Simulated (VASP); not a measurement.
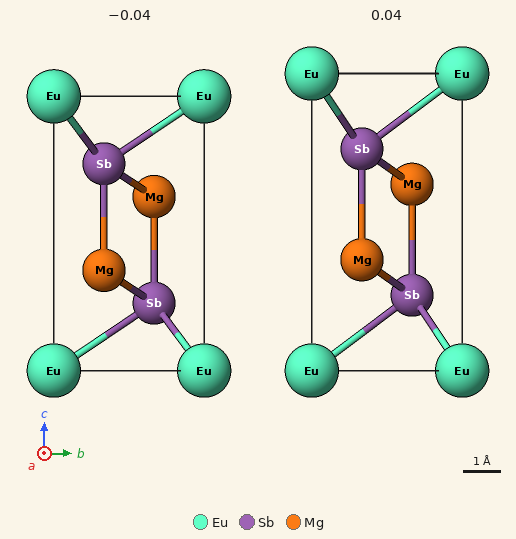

A crystal of EuMg2Sb2 (set up in P-3m1), held at several strains, with the atoms relaxed (per unit of the tabulated number the cell is strained by 1.0 along c). The picture shows the first and the last member. The picture is a ball-and-stick view of the cell of the calculation, seen along the a axis.

Computed with VASP 6.6.1: PBE, VASP PAW PBE potentials, recommended. Settings: plane-wave cutoff 520 eV; k-point mesh 5 × 5 × 3; occupations fermi-dirac; smearing width 0.05 eV; collinear spin.

```csv
strain,energy (meV/atom)
−0.04,6.92
−0.02,?
−0.01,−0.11
0.0,0.00
0.01,1.25
0.02,3.65
0.04,11.54
```

### Fill in the missing row.

A parabola through three neighbouring rows (−0.04, −0.01, 0.0) gives, with Lagrange weights, (0.1667)(6.92) + (1.3333)(−0.11) + (−0.5000)(0.00) = 1.01 meV/atom. The calculation gives 0.96 meV/atom. The estimate is 0.05 meV/atom too high. From the first member to the last: Eu–Sb 3.267 → 3.391 Å, Mg–Sb 2.881 → 2.998 Å, Mg–Sb 2.852 → 2.875 Å.

The whole series:

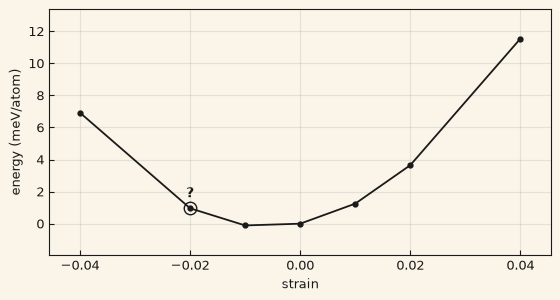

Cost: 7 timed runs behind this (PBE relaxation; inputs of 5 atoms) took 3.6 to 6.4 min of wall time each (median 5.1 min), on one MPI rank of Intel Xeon 6975P-C (Granite Rapids). Launch command: `mpirun -np 1 vasp_std > vasp.out`. The hosts were shared, so the times are rough.
